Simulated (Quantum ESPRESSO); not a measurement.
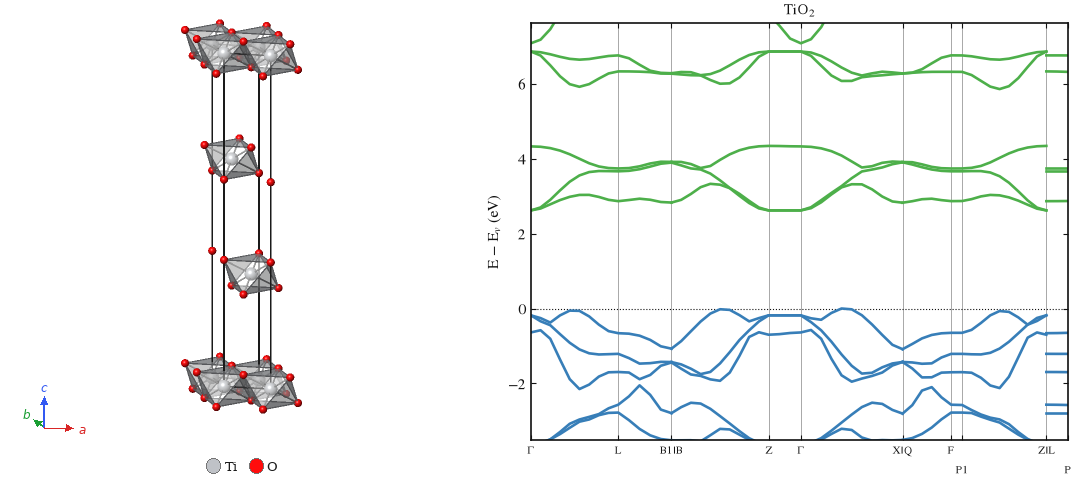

Band structure, beside the structure. Energies are counted from the top of the valence band. The path has few k points, so lines between them are rough.

System: TiO2, space group R-3m (No. 166), 3 atoms in the primitive cell.

```cif
data_structure
_symmetry_space_group_name_H-M 'R-3m:H'
_symmetry_Int_Tables_number 166
_cell_length_a 2.9947
_cell_length_b 2.9947
_cell_length_c 20.9446
_cell_angle_alpha 90.000
_cell_angle_beta 90.000
_cell_angle_gamma 120.000
_cell_volume 162.67
loop_
_atom_site_label
_atom_site_type_symbol
_atom_site_symmetry_multiplicity
_atom_site_Wyckoff_symbol
_atom_site_fract_x
_atom_site_fract_y
_atom_site_fract_z
_atom_site_occupancy
Ti1 Ti 3 a 0.00000 0.00000 0.00000 1
O1 O 6 c 0.33333 0.66667 0.04620 1
```

Level of theory: LDA, GBRV 1.5 LDA, no spin polarisation, no spin-orbit coupling, 6×6×6 k mesh, 612 eV cutoff, Fermi-Dirac smearing of 0.05 eV; code Quantum ESPRESSO 7.5.

Q: Metal, semiconductor or insulator, and what is the gap?

A: A semiconductor. The gap along this path is 2.62 eV and indirect, from the valence-band top between Γ and X to the conduction-band bottom at Γ; the smallest direct gap is 2.80 eV, at Γ.

Q: What are the direct gaps at L, P and Z?

A: The direct gaps are 3.52 eV at L, 3.52 eV at P and 2.80 eV at Z.

Q: How much do the top valence band and the lowest conduction band disperse along the path?

A: The top valence band spans 1.1 eV and the lowest conduction band 0.7 eV.

LDA, GGA and most meta-GGA functionals understate gaps. The cell is at −7 GPa in this functional. The usual form of TiO2 is rutile or anatase. In reduced coordinates of the cell that was run, L is (0.5, 0, 0), B1 is (0.5, 0.177, −0.177), B is (0.823, 0.5, 0.177), Z is (0.5, 0.5, 0.5), X is (0.338, 0, −0.338), Q is (0.662, 0.338, 0), F is (0.5, 0.5, 0), P1 is (0.662, 0.662, 0.177) and P is (0.823, 0.338, 0.338).

Run time: a run of the Quantum ESPRESSO calculation behind this (3 atoms in its input) took 16 min of wall time on one thread of Arm Neoverse V1. The host was shared with other jobs, which can slow a run.
